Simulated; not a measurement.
## Run report: Ag, band-structure calculation

System: Ag (P6₃/mmc, 2 atoms in the cell).
Method: DFT, LDA, PAW with the program's default frozen-core files, scalar-relativistic, no spin polarisation.

The structure derives from an entry of the Crystallography Open Database. It belongs to a series of runs on one base structure; here: PAW files in place of LAPW. Figures and captions count atoms from 1; the log counts them from 0 in places.

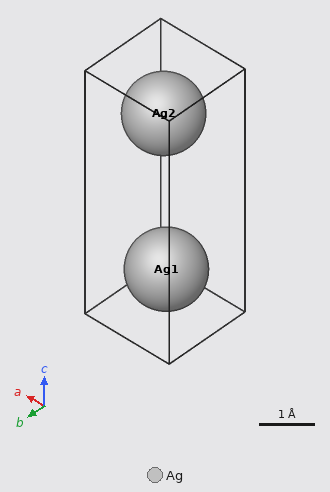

The structure (spheres-only view of the cell of the calculation, seen at an oblique angle; atoms are numbered from 1 in the order of the input).

The input
```yaml
crystal:
  lattice:
    - [2.9299980804, 0.0, 0.0]
    - [-1.4649990402, 2.5374527707, 0.0]
    - [0.0, 0.0, 4.79]
  atoms:
    - { symbol: Ag, position: [0.3333333333, 0.6666666667, 0.25] }
    - { symbol: Ag, position: [0.6666666667, 0.3333333333, 0.75] }
kpoints:
  mp_grid: { grid: [14, 14, 8] }
  band_path:
    path:
      - [0.0, 0.0, 0.0]
      - [0.5, 0.0, 0.0]
      - [0.3333333333, 0.3333333333, 0.0]
      - [0.0, 0.0, 0.0]
      - [0.0, 0.0, 0.5]
      - [0.5, 0.0, 0.5]
      - [0.3333333333, 0.3333333333, 0.5]
      - [0.0, 0.0, 0.5]
      - [0.5, 0.0, 0.5]
    npoints: 14
scf:
  occupations: { method: fermi_dirac, width: 0.05 }
hamiltonian:
  xc: lda
  pseudopotentials: { kind: paw }
output:
  forces: true
  stress: true
  eigenvalues: true
  efg: { contact_densities: true }
  populations: true
  bader: true
  dos: { projected: true, de: 0.2, e_range: [-14, 8] }
  write_density: true
  write_potential: true
  elf: true
  volumetric_format: npy
```

Hardware: 1 thread of Intel Xeon (Sapphire Rapids), 64 GiB of memory available, shared host.

Command:
```bash
dft run input.yaml --threads 1 --pin off --max-ram 3072MiB --backend cpu --events-out ev --progress --plain --runs-dir out
```

The program's output
```
Ag: output.efg is read without spin–orbit coupling, which moves field gradients at and beside such atoms by some per cent and up to a factor of two; PAW files take it under magnetization.noncollinear and magnetization.spin_orbit
Engine: dft, x86_64-unknown-linux-gnu
Pseudopotentials: kind: paw
Pseudopotential: Ag, paw, valence charge 19, recommended cutoff 420 eV (normal), Ag.paw
Functional definition: SPW92
  exchange = slater_x
  correlation = pw_c
Crystal: 2 atoms, lattice volume = 35.612 Å³
Basis set: ecut = 420 eV, 701 PW (Γ)
Bands: 23, of which v1, the nominal top of the filled ones, is band 19 counted from 1 (18 counted from 0)
Symmetry: 24 space group operations
Space group: P63/mmc (ITA 194), of the structure as read, at distance tolerance 3.3e-5 Å
k-points: 120 of 1568
Non-local potential: Ag, projectors of the file, l = 0: 3, l = 1: 2, l = 2: 2, l = 3: 1
PAW form: soft (Blöchl's): semilocal exchange-correlation on the pseudo side does not see the compensation charge
PAW frozen core: Ag, regenerated for the run's functional, and the local potential with it (the file was generated under x = pbe(κ = 0.804, μ = 0.2195149727645171), c = pbe(β = 0.06672455060314922))
PAW one-centre angular grid: Ag, 590 points (default); XC on 64 Gauss nodes
Initial density: superposition of atomic densities (neutral atoms: chi_scale 0, normalization atom), corrected by the library's trained network
Initial wavefunctions: pseudopotential atomic-orbital guess
Functional: x = slater, c = lda
SCF iter   1: F=—  HF=-14916.175784 eV  |F-HF|=—  |Δ(HF+E_count)|=         —  Δρ=1.35e-2  dr2=5.54e-2  ethr=1.77e-3  ⟨swp⟩=4.8  Hψ=10347  notcnv=0
preconditioner: auto → Kerker (q_TF=auto, 2.758 Å⁻¹)  [metal: Δε(μ)=0.084 eV  Ē_g=10.842 eV  σ=0.050 eV  W_gap=0.35  n_scr=10 (ndim 8)  ℏωp=29.2 eV  f_vac=0.000  D(μ)=0.48/eV (n_scr^D=2)]
SCF iter   2: F=—  HF=-14916.160906 eV  |F-HF|=—  |Δ(HF+E_count)|=   1.49e-2  Δρ=4.17e-3  dr2=3.63e-3  ethr=1.46e-4  ⟨swp⟩=2.9  Hψ=5483  notcnv=0  defer=11
SCF iter   3: F=—  HF=-14916.159779 eV  |F-HF|=—  |Δ(HF+E_count)|=   1.13e-3  Δρ=1.68e-3  dr2=3.52e-4  ethr=9.55e-6  ⟨swp⟩=2.4  Hψ=3689  notcnv=0  defer=11
SCF iter   4: F=—  HF=-14916.159692 eV  |F-HF|=—  |Δ(HF+E_count)|=   8.69e-5  Δρ=1.88e-4  dr2=6.82e-6  ethr=9.27e-7  ⟨swp⟩=2.9  Hψ=5484  notcnv=0  defer=11
SCF iter   5: F=—  HF=-14916.159697 eV  |F-HF|=—  |Δ(HF+E_count)|=   5.50e-6  Δρ=3.50e-5  dr2=4.50e-7  ethr=1.79e-8  ⟨swp⟩=2.9  Hψ=5244  notcnv=0  defer=11
SCF iter   6: F=-14916.159697 eV  HF=-14916.159697 eV  |F-HF|=3.76e-9  |Δ(HF+E_count)|=   1.11e-7  Δρ=5.29e-6  dr2=1.01e-8  ethr=2.63e-10  ⟨swp⟩=7.9  Hψ=16179  notcnv=0
SCF 1 converged in 6 iterations: F = -14916.159697 eV  dr2 = 1.01e-8
  greatest PAW one-centre occupation: 1.002 electrons in one spin orbital (limit 2), on the Ag atom at site 1 (counted from 0), in its partial waves of l = 0
```

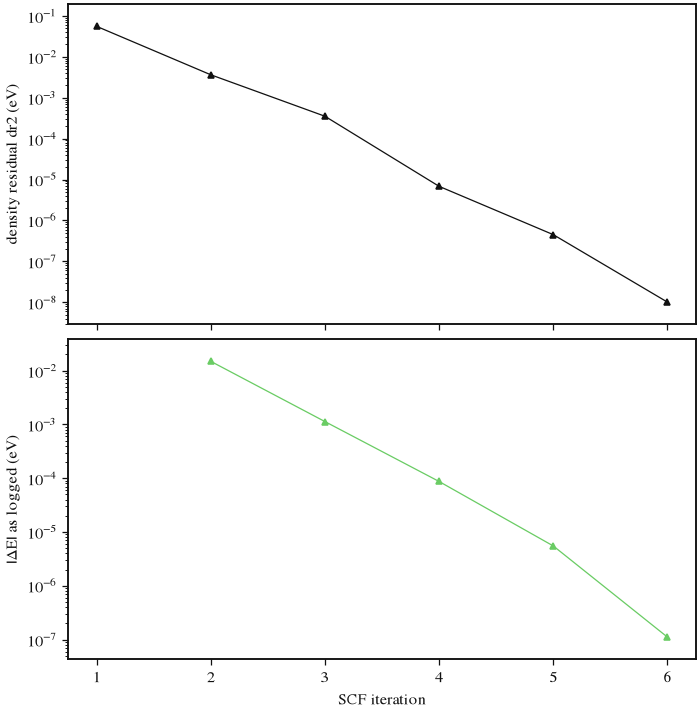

Convergence of the self-consistent field: density residual dr2 and size of the energy change against the SCF iteration. The residual falls at every step.

```
NSCF: frozen V_eff on 113 k-points
SCF converged after 6 iterations
Free energy (F): -14916.159697 eV
Harris-Foulkes:  -14916.159697 eV  (|F-HF|=3.76e-9)
Internal energy: -14916.155714 eV  (E = F + TS)
E sigma→0 (E₀):  -14916.157706 eV
Entropy (-TS):   -0.003983 eV (-1.992 meV/atom)
Fermi energy:    15.931620 eV
--- Per-component energies (eV) ---
  E_band       = -512.158047
  E_kinetic    = 1053.548022
  E_local      = -4531.248434  (includes V_loc(G=0)·N_el)
  E_nonlocal   = 173.262030
  E_hartree    = 2043.544829
  E_xc         = -366.571397
  E_vxc        = -468.171115  (∫ρ·V_xc dr)
  E_paw        = -7540.713314  (= ΣΔE_a)
  E_vpaw       = -826.636525  (= ΣTr[D̂ρ^β])
  E_aug_tail   = 0.000548  (compensation charges beyond the density's cutoff)
  E_ewald      = -5749.427613
  E_core_change = 1.449615  (= ΣΔE_core)
  E_smearing   = -0.003983  (= −TS)
  E_closure    = 0.000000  (closes the sum)
  Σ components = -14916.159697   (vs F -14916.159697, Δ=0.00e0)
--- Forces (eV/Å), atoms counted from 1 ---
  atom   1  Ag     0.00000000    -0.00000000     0.00000000
  atom   2  Ag    -0.00000000     0.00000000    -0.00000000
  max |Σ_I F_I| component: 0.00e0 eV/Å
--- Stress (GPa, compression-positive) ---
      -10.473907       0.000000       0.000000
        0.000000     -10.473907      -0.000000
        0.000000      -0.000000     -10.834302
  P = ⅓ Tr σ = -10.5940 GPa (-105.940 kbar)
--- PAW observables at the nuclei: V_zz in 10²¹ V/m², potentials from the cell's mean, atoms counted from 1 ---
  atom   1  Ag V_zz =    +0.428923   η = 0.0000   by run symmetry: allowed
            electrostatic potential = -7481.958160 V   contact ρ = 944548.519517 e/Å³
  atom   2  Ag V_zz =    +0.428923   η = 0.0000   by run symmetry: allowed
            electrostatic potential = -7481.958160 V   contact ρ = 944548.519517 e/Å³
--- Band table (eV; the first three rows and the last of 120) ---
  k-point 0: bands = ["-75.6414", "-75.6277", "-39.2521", "-39.1298", "-39.1298", "-39.1130", "-39.1086", "-39.1086", "8.4334", "9.8606", "11.3802", "11.4789", "11.4789", "11.7017", "11.7017", "12.0351", "12.0351", "12.9911", "12.9911", "15.6449", "19.2660", "31.4633", "33.2292"]
  k-point 1: bands = ["-75.6409", "-75.6282", "-39.2468", "-39.1290", "-39.1290", "-39.1183", "-39.1094", "-39.1094", "8.5517", "9.8830", "11.3569", "11.4475", "11.4475", "11.6710", "11.6710", "12.1131", "12.1131", "12.9794", "12.9794", "14.8934", "20.2201", "31.3110", "32.9621"]
  k-point 2: bands = ["-75.6394", "-75.6297", "-39.2318", "-39.1335", "-39.1267", "-39.1267", "-39.1117", "-39.1117", "8.8904", "9.9353", "11.3081", "11.4006", "11.4006", "11.5933", "11.5933", "12.2920", "12.2920", "12.9350", "12.9350", "13.5894", "22.1369", "30.7345", "32.0829"]
  k-point 119: bands = ["-75.6242", "-75.6242", "-39.2244", "-39.2244", "-39.1914", "-39.1914", "-39.1405", "-39.1405", "10.5873", "10.5873", "11.0420", "11.0420", "11.5537", "11.5537", "12.1196", "12.1196", "13.0373", "13.0373", "19.5323", "19.5323", "21.0689", "21.0689", "22.3044"]
--- Löwdin populations: 2 sites ---
  site symbol       q [e]
     0     Ag     18.8833
     1     Ag     18.8833
  spilling = 0.006144 (of n_electrons = 38.000000)
--- Bader charges: 2 sites ---
  site symbol  charge [e]  shift [e]
     0     Ag      0.0000     0.0000
     1     Ag      0.0000     0.0000
  estimated error of the sums over rays = 9.3e-6 e
```

File bader_charges.tsv
```
# site	symbol	x_ang	y_ang	z_ang	partial_charge_e	electrons	volume_ang3	relative_density_drop	shared_charge_e	partial_wave_shift_e
# quadrature_error_electrons = 9.3e-6
0	Ag	0.0000	1.6916	1.1975	0.00000	47.00000	17.81	-	0.00000	0.00000
1	Ag	1.4650	0.8458	3.5925	0.00000	47.00000	17.81	-	0.00000	0.00000
```

File dos.tsv
```
# E-E_F[eV]	g_bin_mean(E)[states/eV]	N(E)
# format = dft-dos/2
# fermi_ev = 15.931620
# fermi_mp_grid = 14 14 8
# fermi_mp_shift = 0 0 0
# tetrahedron_fermi_ev = 15.988629
# g_bin_mean(E): the states in a bin one row spacing wide, centred on E, divided by that spacing. States that the method places at a single energy (under output.dos.method: tetrahedron, those of a tetrahedron whose four corners have one energy) are counted whole in the row whose bin holds that energy (on the edge of two bins, in the lower row). The sum of g_bin_mean over a run of rows, times the row spacing, is the number of states from half a spacing under the first of them to half a spacing over the last (a plain sum, not the trapezoid rule).
-14.000000	0.000000e0	1.600000e1
-13.800000	0.000000e0	1.600000e1
-13.600000	0.000000e0	1.600000e1
-13.400000	0.000000e0	1.600000e1
-13.200000	0.000000e0	1.600000e1
-13.000000	0.000000e0	1.600000e1
-12.800000	0.000000e0	1.600000e1
-12.600000	0.000000e0	1.600000e1
-12.400000	0.000000e0	1.600000e1
-12.200000	0.000000e0	1.600000e1
-12.000000	0.000000e0	1.600000e1
-11.800000	0.000000e0	1.600000e1
-11.600000	0.000000e0	1.600000e1
-11.400000	0.000000e0	1.600000e1
-11.200000	0.000000e0	1.600000e1
-11.000000	0.000000e0	1.600000e1
-10.800000	0.000000e0	1.600000e1
-10.600000	0.000000e0	1.600000e1
-10.400000	0.000000e0	1.600000e1
-10.200000	0.000000e0	1.600000e1
-10.000000	0.000000e0	1.600000e1
-9.800000	0.000000e0	1.600000e1
-9.600000	0.000000e0	1.600000e1
-9.400000	0.000000e0	1.600000e1
-9.200000	0.000000e0	1.600000e1
-9.000000	0.000000e0	1.600000e1
-8.800000	0.000000e0	1.600000e1
-8.600000	0.000000e0	1.600000e1
-8.400000	0.000000e0	1.600000e1
-8.200000	0.000000e0	1.600000e1
-8.000000	0.000000e0	1.600000e1
-7.800000	0.000000e0	1.600000e1
-7.600000	0.000000e0	1.600000e1
-7.400000	3.760507e-2	1.600109e1
-7.200000	9.923753e-2	1.601628e1
-7.000000	1.476499e-1	1.604121e1
-6.800000	1.863062e-1	1.607440e1
-6.600000	2.345480e-1	1.611629e1
-6.400000	2.988141e-1	1.616908e1
-6.200000	3.914427e-1	1.623701e1
-6.000000	1.729604e0	1.635857e1
-5.800000	4.933183e0	1.709252e1
-5.600000	6.738971e0	1.822173e1
-5.400000	5.317998e0	1.953465e1
-5.200000	5.722440e0	2.045710e1
-5.000000	5.024803e0	2.167443e1
-4.800000	6.040136e0	2.288627e1
-4.600000	5.398199e0	2.378134e1
-4.400000	7.508054e0	2.533297e1
-4.200000	7.208898e0	2.670561e1
-4.000000	7.342416e0	2.813588e1
-3.800000	5.959761e0	2.955548e1
-3.600000	5.170526e0	3.057535e1
-3.400000	5.214337e0	3.161135e1
-3.200000	5.380715e0	3.266485e1
-3.000000	7.768639e0	3.390424e1
-2.800000	8.944346e0	3.578736e1
-2.600000	7.338313e-1	3.664373e1
-2.400000	5.047179e-1	3.675840e1
-2.200000	4.762908e-1	3.685545e1
-2.000000	4.729425e-1	3.694987e1
-1.800000	4.792692e-1	3.704502e1
-1.600000	4.728247e-1	3.714074e1
-1.400000	4.687856e-1	3.723446e1
-1.200000	4.749945e-1	3.732877e1
-1.000000	4.853960e-1	3.742464e1
-0.800000	5.013420e-1	3.752323e1
-0.600000	5.199312e-1	3.762533e1
-0.400000	5.352231e-1	3.773093e1
-0.200000	5.653257e-1	3.783984e1
0.000000	6.461417e-1	3.796288e1
0.200000	5.857597e-1	3.808667e1
0.400000	5.604141e-1	3.820099e1
0.600000	5.445916e-1	3.831115e1
0.800000	5.352858e-1	3.841868e1
1.000000	5.652958e-1	3.853089e1
1.200000	5.306317e-1	3.863886e1
1.400000	5.157345e-1	3.874325e1
1.600000	5.369961e-1	3.884761e1
1.800000	5.851860e-1	3.895745e1
2.000000	6.105164e-1	3.908147e1
2.200000	5.093373e-1	3.919286e1
2.400000	4.899445e-1	3.929199e1
2.600000	4.903572e-1	3.938895e1
2.800000	5.436484e-1	3.949314e1
3.000000	5.034315e-1	3.960131e1
3.200000	4.207968e-1	3.969234e1
3.400000	3.831655e-1	3.977161e1
3.600000	3.250250e-1	3.984378e1
3.800000	2.906849e-1	3.990387e1
4.000000	2.723647e-1	3.996019e1
4.200000	2.691762e-1	4.001290e1
4.400000	3.251327e-1	4.007009e1
4.600000	5.213033e-1	4.015426e1
4.800000	7.022130e-1	4.027430e1
5.000000	8.490137e-1	4.043295e1
5.200000	9.532924e-1	4.061498e1
5.400000	9.497945e-1	4.080690e1
5.600000	8.941291e-1	4.099141e1
5.800000	8.742555e-1	4.116744e1
6.000000	8.469820e-1	4.134002e1
6.200000	8.339726e-1	4.150787e1
6.400000	8.614998e-1	4.167361e1
6.600000	9.575014e-1	4.185904e1
6.800000	9.683613e-1	4.204995e1
7.000000	9.590176e-1	4.224870e1
7.200000	8.307691e-1	4.242459e1
7.400000	7.683767e-1	4.258453e1
7.600000	7.192588e-1	4.273256e1
7.800000	7.259335e-1	4.287500e1
8.000000	8.947322e-1	4.304072e1
```

File populations.tsv
```
# site	symbol	l	j	q
# orbitals = lowdin
# n_electrons = 38.000000
# spilling = 0.006144
0	Ag	0_4S	-	1.993389
0	Ag	0_5S	-	1.028168
0	Ag	1_4P	-	5.998424
0	Ag	2_4D	-	9.863290
1	Ag	0_4S	-	1.993389
1	Ag	0_5S	-	1.028168
1	Ag	1_4P	-	5.998424
1	Ag	2_4D	-	9.863290
```

File v_z.tsv
```
# z_ang	v_es[eV]	v_tot[eV]
# format = dft-planar-average/11
# xc	lda
# density_cutoff_ev	1680
# datasets	Ag=:simpson_from_first_knot:soft:shift=-2132924
# lattice	2.929998080	0.000000000	0.000000000
# lattice	-1.464999040	2.537452771	0.000000000
# lattice	0.000000000	0.000000000	4.790000000
# sites	2
# site	47	0.000000000	1.691635180	1.197500000
# site	47	1.464999040	0.845817590	3.592500000
0.000000	1.752793e1	8.246627e0
0.133056	1.720588e1	7.761649e0
0.266111	1.604786e1	6.125882e0
0.399167	1.409180e1	3.420964e0
0.532222	1.174719e1	1.458141e-1
0.665278	9.368856e0	-3.224441e0
0.798333	7.214846e0	-6.311131e0
0.931389	5.497038e0	-8.794744e0
1.064444	4.390469e0	-1.040709e1
1.197500	4.007814e0	-1.096699e1
1.330556	4.390469e0	-1.040709e1
1.463611	5.497038e0	-8.794744e0
1.596667	7.214846e0	-6.311131e0
1.729722	9.368856e0	-3.224441e0
1.862778	1.174719e1	1.458141e-1
1.995833	1.409180e1	3.420964e0
2.128889	1.604786e1	6.125882e0
2.261944	1.720588e1	7.761649e0
2.395000	1.752793e1	8.246627e0
2.528056	1.720588e1	7.761649e0
2.661111	1.604786e1	6.125882e0
2.794167	1.409180e1	3.420964e0
2.927222	1.174719e1	1.458141e-1
3.060278	9.368856e0	-3.224441e0
3.193333	7.214846e0	-6.311131e0
3.326389	5.497038e0	-8.794744e0
3.459444	4.390469e0	-1.040709e1
3.592500	4.007814e0	-1.096699e1
3.725556	4.390469e0	-1.040709e1
3.858611	5.497038e0	-8.794744e0
3.991667	7.214846e0	-6.311131e0
4.124722	9.368856e0	-3.224441e0
4.257778	1.174719e1	1.458141e-1
4.390833	1.409180e1	3.420964e0
4.523889	1.604786e1	6.125882e0
4.656944	1.720588e1	7.761649e0
```

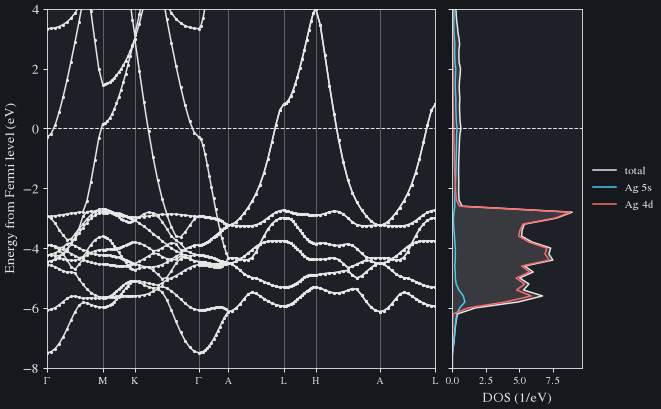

Band structure along Γ–M–K–Γ–A–L–H–A–L and density of states (projected on Löwdin-orthogonalised atomic shells), with energies from the Fermi level. Bands cross the Fermi level: a metal at this level of theory.

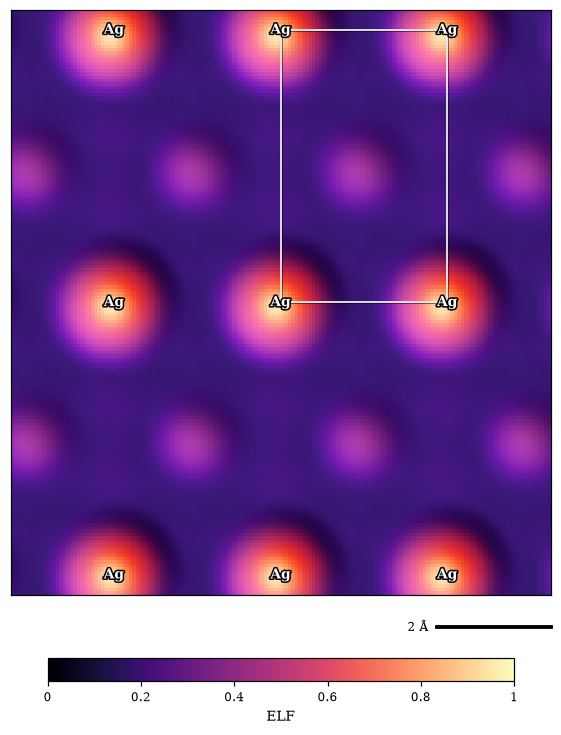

Electron localisation function on the (010) plane of the conventional cell. The section cuts through Ag sites. Ag–Ag (2.93 Å): the ELF is about 0.15 at the midpoint (no shared electron pair). The strong features right at Ag lie inside the PAW spheres (semicore, d or f shells) and say nothing about bonding. The fields are those of the smooth PAW valence density.

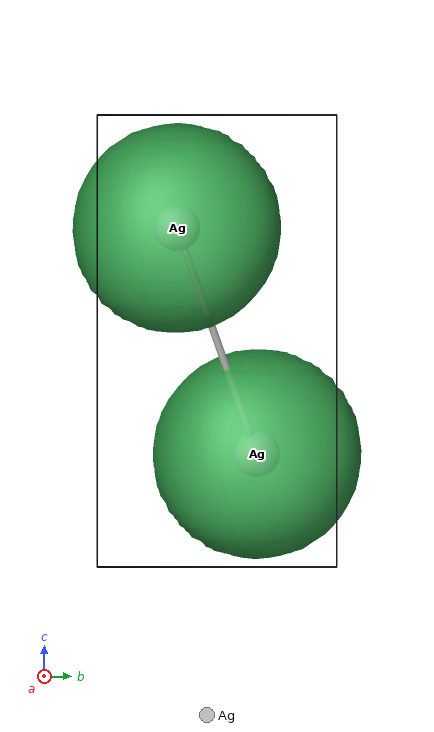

Isosurface of the valence electron density at 0.4 e/Å³ (green), seen along the a axis. Sticks mark near contacts. The outline is the cell set on symmetry axes. At this value the density breaks into separate islands; it holds about 85 % of the electrons treated as valence (semicore included). It is pinched off along the Ag–Ag (2.93 Å) contacts. On the grid the lowest density along these lines, outside the cores, is 0.2 e/Å³ (Ag–Ag, 2.93 Å).

Key numbers

| quantity | value |
| --- | --- |
| outcome | converged |
| space group (tolerance 0.01 Å) | P6₃/mmc (194) |
| electrons treated | 38 |
| free energy | −14916.1597 eV |
| Fermi energy | 15.932 eV |
| pressure | −10.59 GPa |
| field gradient V_zz (10²¹ V/m²) | Ag 0.43, Ag 0.43 |
| electronic character | metal |
| largest force (length of the vector) | under 0.001 eV/Å |
| wall time | 11 s |
| peak memory | 0.43 GiB |

The program warns: the field gradients leave out spin–orbit coupling. The cell is under a tension of 10.6 GPa at this level, so it is not at its volume of zero pressure.
